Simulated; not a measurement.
# Run report: Al27N26, single-point calculation (part 2 of 2)

Al27N26 (defect cell, 53 atoms in the cell); DFT PBE, scalar-relativistic, plane waves, PAW, spin-polarised; cutoff 420 eV, 2×2×2 k-mesh, Gaussian smearing of 0.05 eV, collinear spins. The structure derives from a Materials Project entry.

**Log, continued**
```
--- Forces (eV/Å), atoms counted from 1 ---
  atom   1  Al     0.00006878    -0.00029448    -0.00055689
  atom   2  Al     0.00055997     0.00077629     0.00020386
  atom   3  Al     0.00036930    -0.00141654    -0.00137212
  atom   4  Al     0.00094135    -0.00243439    -0.00255041
  atom   5  Al    -0.02619011     0.02457227     0.01597756
  atom   6  Al     0.00093783     0.00002084    -0.00085780
  atom   7  Al     0.00056112    -0.00364374     0.00048300
  atom   8  Al     0.00119349    -0.00011565     0.00081908
  atom   9  Al     0.00561774    -0.00498480    -0.00414597
  atom  10  Al    -0.00143114     0.00188156    -0.00198733
  atom  11  Al     0.02289766    -0.02568987     0.02156355
  atom  12  Al    -0.00111680     0.00061888    -0.00068662
  atom  13  Al     0.02447226     0.02215761    -0.02020665
  atom  14  Al    -0.02574903    -0.02484553    -0.01890072
  atom  15  Al     0.00045500    -0.00069270    -0.00649477
  atom  16  Al     0.00034130     0.00098632     0.00022457
  atom  17  Al    -0.00112292    -0.00790423     0.00049726
  atom  18  Al     0.00700636    -0.00095104    -0.00046060
  atom  19  Al    -0.00205167     0.00159027    -0.00141456
  atom  20  Al    -0.00073443     0.00031633    -0.00022705
  atom  21  Al    -0.00505406     0.00549188    -0.00403973
  atom  22  Al     0.00088407     0.00112281     0.00153094
  atom  23  Al    -0.00716174    -0.00128803     0.00090438
  atom  24  Al    -0.00031333     0.00754887     0.00013205
  atom  25  Al    -0.00434358    -0.00417793     0.00423597
  atom  26  Al    -0.00013383    -0.00230654     0.00636102
  atom  27  Al     0.00518347     0.00504930     0.00459660
  atom  28  N      0.00691278     0.00589040     0.00132917
  atom  29  N     -0.00321811    -0.00414102     0.00267746
  atom  30  N      0.00730063     0.00152605     0.00636954
  atom  31  N     -0.00253239     0.00356139     0.00296360
  atom  32  N     -0.00096997    -0.00500196     0.00405234
  atom  33  N     -0.00701439     0.00094508    -0.00588444
  atom  34  N     -0.00132568     0.00842207    -0.00564301
  atom  35  N      0.00076219    -0.00045582    -0.00070141
  atom  36  N      0.00227021     0.00631499     0.00614745
  atom  37  N      0.00281642    -0.00251556     0.00323382
  atom  38  N     -0.00600042    -0.00181000     0.00620369
  atom  39  N      0.00287282     0.00312172    -0.00287962
  atom  40  N     -0.00264760    -0.00254003    -0.00331352
  atom  41  N     -0.00034120    -0.00068228     0.00043516
  atom  42  N     -0.00704107     0.00676916    -0.00107116
  atom  43  N      0.00007952     0.00053275    -0.00021389
  atom  44  N     -0.00023874    -0.00050101     0.00007062
  atom  45  N      0.00085738    -0.00648117    -0.00286540
  atom  46  N      0.00720656    -0.00108600    -0.00492523
  atom  47  N     -0.00096195     0.00130891    -0.00080597
  atom  48  N      0.00480923    -0.00529114     0.00002628
  atom  49  N      0.00033075    -0.00019724     0.00001814
  atom  50  N     -0.00044339     0.00044917     0.00051897
  atom  51  N     -0.00035776    -0.00061451     0.00053010
  atom  52  N     -0.00015125    -0.00040099    -0.00088395
  atom  53  N      0.00093995     0.00149087     0.00098457
  max |Σ_I F_I| component: 1.93e-6 eV/Å
--- Band table (eV; the first three rows and the last of 16) ---
  k-point 0 ↑: bands = ["-8.0937", "-6.7898", "-6.7887", "-6.7886", "-6.7702", "-6.7702", "-6.7697", "-6.7202", "-6.5487", "-6.3456", "-6.3449", "-6.3213", "-6.3212", "-6.3210", "-6.0406", "-5.6764", "-5.6763", "-5.6755", "-5.6055", "-5.6051", "-5.6049", "-5.5801", "-5.5800", "-5.5577", "-5.5576", "-5.5573", "1.3379", "2.2590", "2.2803", "2.2804", "2.2804", "2.3579", "2.3580", "2.3584", "2.4978", "2.4980", "2.5367", "2.5368", "2.5369", "2.5458", "2.5749", "2.5752", "2.5753", "2.6791", "2.6792", "2.6793", "2.7663", "2.9264", "2.9266", "3.0280", "3.0280", "3.0282", "3.1430", "3.1436", "3.1436", "3.1466", "3.1470", "3.1471", "3.1528", "3.1589", "3.1593", "3.6637", "3.6638", "3.6643", "5.3931", "5.3931", "5.3932", "5.4292", "5.4295", "5.4295", "5.4384", "5.4385", "5.4385", "5.5947", "5.5948", "5.5950", "5.6904", "5.7048", "5.7049", "5.7051", "5.7359", "5.7362", "5.7498", "5.7498", "5.7499", "6.0715", "6.0719", "6.0720", "6.4213", "6.4214", "6.4219", "6.4220", "6.4224", "6.4243", "6.4615", "6.4616", "6.4637", "6.4640", "6.4640", "6.4836", "6.4837", "6.4837", "6.7917", "6.7918", "6.7918", "10.9468", "10.9471", "10.9518", "11.2004", "11.6032", "11.6050", "11.8743", "11.8743", "11.8751", "11.9778", "12.8495", "12.8518", "12.8617", "12.8619", "12.8621", "12.8647", "12.8649", "12.8651", "12.9918", "13.3395"]
  k-point 1 ↑: bands = ["-7.7329", "-7.6776", "-6.8630", "-6.8627", "-6.8090", "-6.8086", "-6.7825", "-6.6557", "-6.2270", "-6.2265", "-6.2083", "-6.2082", "-6.2049", "-6.1188", "-5.9448", "-5.7083", "-5.7076", "-5.6752", "-5.6676", "-5.6674", "-5.6389", "-5.6141", "-5.5880", "-5.5878", "-5.5687", "-5.5685", "1.0288", "1.3749", "1.9260", "1.9263", "1.9690", "2.0178", "2.0179", "2.1824", "2.1850", "2.1851", "2.2267", "2.2554", "2.2555", "2.2565", "2.2980", "2.2983", "2.4312", "2.4314", "2.5671", "2.6509", "3.1532", "3.1534", "3.1730", "3.3259", "3.3262", "3.8579", "3.8781", "3.8783", "3.9195", "4.0793", "4.0795", "4.3079", "4.3080", "4.3088", "4.3684", "4.4854", "4.4858", "4.5939", "4.9724", "5.0029", "5.0030", "5.0270", "5.0278", "5.0319", "5.1118", "5.1428", "5.1731", "5.1733", "5.2077", "5.2078", "5.2928", "5.3439", "5.3532", "5.3534", "5.5590", "5.5594", "5.6048", "5.8357", "5.8461", "5.8464", "5.8991", "5.8993", "5.9286", "5.9600", "5.9601", "5.9703", "6.1387", "6.1389", "6.2934", "6.3055", "6.3057", "6.3183", "6.3394", "6.3397", "6.5969", "6.5970", "6.7079", "6.7080", "7.1264", "10.1727", "10.9704", "10.9741", "11.4573", "11.4590", "11.5330", "11.5334", "11.6275", "11.9220", "12.7294", "12.8201", "13.2577", "13.2588", "13.2904", "13.3708", "13.3709", "13.4107", "13.4296", "13.4304", "13.5681"]
  k-point 2 ↑: bands = ["-7.7328", "-7.6777", "-6.8629", "-6.8627", "-6.8091", "-6.8086", "-6.7826", "-6.6557", "-6.2270", "-6.2265", "-6.2083", "-6.2082", "-6.2049", "-6.1188", "-5.9449", "-5.7082", "-5.7075", "-5.6753", "-5.6675", "-5.6675", "-5.6393", "-5.6138", "-5.5879", "-5.5878", "-5.5687", "-5.5686", "1.0288", "1.3750", "1.9261", "1.9264", "1.9689", "2.0177", "2.0179", "2.1823", "2.1850", "2.1851", "2.2268", "2.2553", "2.2555", "2.2565", "2.2980", "2.2983", "2.4312", "2.4314", "2.5672", "2.6508", "3.1532", "3.1534", "3.1730", "3.3259", "3.3263", "3.8579", "3.8782", "3.8783", "3.9195", "4.0792", "4.0795", "4.3079", "4.3080", "4.3087", "4.3684", "4.4855", "4.4857", "4.5940", "4.9723", "5.0029", "5.0030", "5.0271", "5.0278", "5.0318", "5.1119", "5.1427", "5.1733", "5.1733", "5.2078", "5.2079", "5.2929", "5.3439", "5.3533", "5.3533", "5.5589", "5.5594", "5.6049", "5.8358", "5.8462", "5.8465", "5.8990", "5.8992", "5.9287", "5.9599", "5.9601", "5.9703", "6.1388", "6.1389", "6.2936", "6.3054", "6.3057", "6.3182", "6.3392", "6.3396", "6.5969", "6.5971", "6.7079", "6.7080", "7.1264", "10.1726", "10.9705", "10.9743", "11.4571", "11.4587", "11.5331", "11.5336", "11.6274", "11.9219", "12.7293", "12.8200", "13.2579", "13.2593", "13.2905", "13.3705", "13.3706", "13.4106", "13.4298", "13.4304", "13.5681"]
  k-point 7 ↓: bands = ["-7.7239", "-7.6667", "-6.8531", "-6.8527", "-6.8026", "-6.8023", "-6.7778", "-6.6474", "-6.2214", "-6.2209", "-6.2033", "-6.2032", "-6.1995", "-6.1156", "-5.9412", "-5.7029", "-5.7023", "-5.6706", "-5.6643", "-5.6642", "-5.6373", "-5.6118", "-5.5862", "-5.5860", "-5.5674", "-5.5672", "1.0555", "1.4574", "1.9471", "1.9474", "1.9930", "2.0403", "2.0403", "2.1990", "2.2080", "2.2081", "2.2429", "2.2690", "2.2692", "2.2704", "2.3118", "2.3119", "2.4628", "2.4632", "2.6019", "2.6832", "3.1707", "3.1711", "3.1871", "3.3506", "3.3509", "3.8683", "3.8883", "3.8883", "3.9253", "4.0899", "4.0902", "4.3223", "4.3228", "4.3228", "4.3828", "4.5039", "4.5041", "4.6291", "4.9861", "5.0097", "5.0098", "5.0363", "5.0369", "5.0386", "5.1178", "5.1531", "5.1859", "5.1860", "5.2190", "5.2192", "5.3005", "5.3489", "5.3584", "5.3586", "5.5684", "5.5690", "5.6128", "5.8448", "5.8525", "5.8527", "5.9025", "5.9026", "5.9339", "5.9649", "5.9652", "5.9752", "6.1427", "6.1430", "6.2966", "6.3086", "6.3088", "6.3205", "6.3415", "6.3419", "6.6002", "6.6003", "6.7102", "6.7102", "7.2340", "10.3824", "11.1774", "11.1792", "11.5917", "11.5927", "11.6081", "11.6087", "11.6778", "11.9952", "12.7741", "12.8905", "13.3544", "13.3548", "13.3552", "13.4257", "13.4260", "13.4611", "13.5068", "13.5075", "13.6355"]
--- Löwdin populations: 53 sites ---
  site symbol       q [e]    m [muB]
     0     Al      1.9311     0.0088
     1     Al      1.9323     0.0131
     2     Al      1.9323     0.0131
     3     Al      1.9323     0.0131
     4     Al      2.1423     0.0756
     5     Al      1.9323     0.0131
     6     Al      1.9323     0.0131
     7     Al      1.9323     0.0131
     8     Al      1.9308     0.0103
     9     Al      1.9323     0.0131
    10     Al      2.1420     0.0754
    11     Al      1.9323     0.0131
    12     Al      2.1423     0.0756
    13     Al      2.1422     0.0755
    14     Al      1.9376     0.0178
    15     Al      1.9323     0.0131
    16     Al      1.9377     0.0178
    17     Al      1.9376     0.0178
    18     Al      1.9323     0.0131
    19     Al      1.9323     0.0131
    20     Al      1.9308     0.0104
    21     Al      1.9323     0.0131
    22     Al      1.9376     0.0178
    23     Al      1.9376     0.0178
    24     Al      1.9308     0.0103
    25     Al      1.9376     0.0178
    26     Al      1.9308     0.0104
    27      N      6.0056     0.0046
    28      N      6.0056     0.0046
    29      N      6.0055     0.0045
    30      N      6.0143     0.0004
    31      N      6.0055     0.0046
    32      N      6.0055     0.0045
    33      N      6.0055     0.0045
    34      N      6.0145     0.0006
    35      N      6.0055     0.0045
    36      N      6.0143     0.0004
    37      N      6.0055     0.0045
    38      N      6.0143     0.0004
    39      N      6.0143     0.0004
    40      N      6.0166     0.0008
    41      N      6.0056     0.0045
    42      N      6.0166     0.0008
    43      N      6.0166     0.0008
    44      N      6.0055     0.0045
    45      N      6.0055     0.0045
    46      N      6.0145     0.0006
    47      N      6.0057     0.0046
    48      N      6.0166     0.0008
    49      N      6.0166     0.0008
    50      N      6.0145     0.0006
    51      N      6.0166     0.0008
    52      N      6.0145     0.0006
  spilling = 0.007972 (of n_electrons = 211.000000)
--- Band densities, each state counted as filled ---
  window                                       electrons  max residual (eV)  cut levels
  e_range: [-0.25, 0.25]             1.250000 + 0.875000             2.6e-4           0
  e_range: [-1.2, 0]                 0.875000 + 0.000000             4.2e-6           0
  e_range: [0, 1.2]                  3.625000 + 3.500000             3.0e-4           0
```

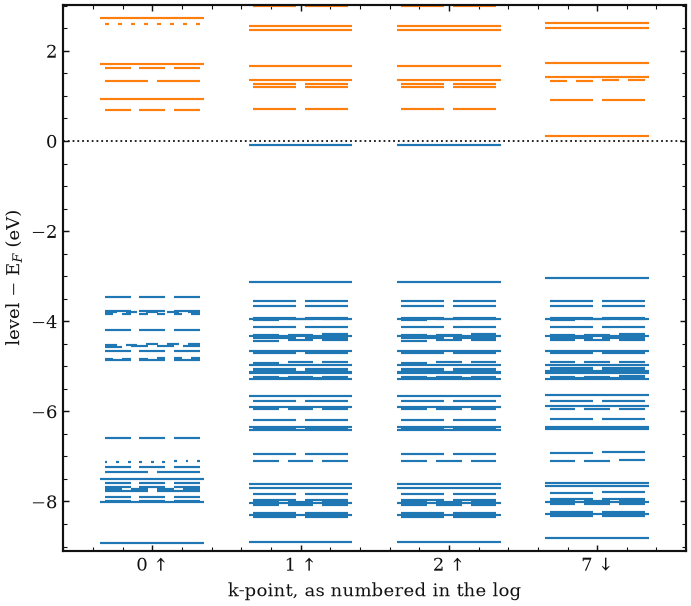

Figure 1. Kohn–Sham levels near the Fermi level (dotted) at the few k-points that the log prints; levels within 0.02 eV of each other stand side by side. The system is metallic on the full mesh.

**Key numbers**

| quantity | value |
| --- | --- |
| outcome | converged |
| electrons treated | 211 |
| free energy | −24564.0146 eV |
| Fermi energy | 10.264 eV |
| gap on the k-point mesh | none (metallic) |
| net moment of the cell | 0.75 μB |
| integrated absolute moment | 0.80 μB |
| largest force (length of the vector) | 0.041 eV/Å |
| wall time | 31 s (CPU time 2 min) |
| peak memory | 2.4 GiB |

**Remarks**

Notes on the run: no lower state was ruled out.

Hardware used: 4 threads of Arm Neoverse V1. The host was shared, and the program was a development build.
